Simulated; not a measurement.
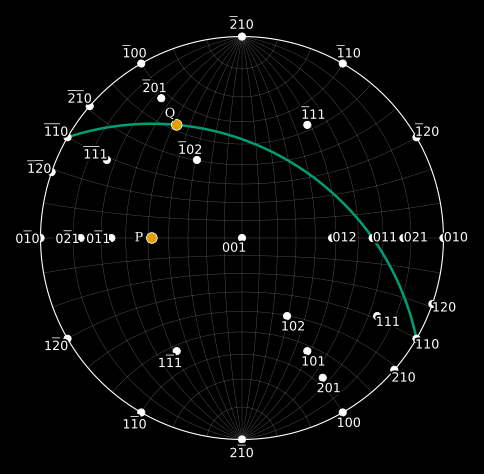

Crystal: Li2CuP, coordinates from a relaxation with DFT, r2SCAN, plane waves, PAW. Stereographic projection of plane normals (upper hemisphere) centred on (0 0 1). The drawing is computed from the coordinates (standard cell, symmetry found to 0.002 Å).

a = 3.995 Å, b = 3.995 Å, c = 7.740 Å, α = 90.00°, β = 90.00°, γ = 120.00°.

Q: Index the poles marked P, Q.

A: P is (0 −1 2), in four indices (0 −1 1 2), 48.2° from the centre; Q is (−1 0 1), in four indices (−1 0 1 1), 65.9° from the centre.

Q: Which zone does the coloured great circle trace?

A: The zone [1 −1 1]: its poles satisfy h − k + l = 0.

Q: What is the angle between the normals of (0 1 0) and (−1 −1 1), and what are their d_hkl = 1/|g|?

A: 147.0°; d = 3.460 Å and 1.934 Å.

Time and hardware: the r2SCAN relaxation behind this (8 atoms in its input) needed 35 s (wall time) on 2 threads of AMD EPYC 7R13 (Zen 3). The host was shared, so the time is rough. The program was a development build.
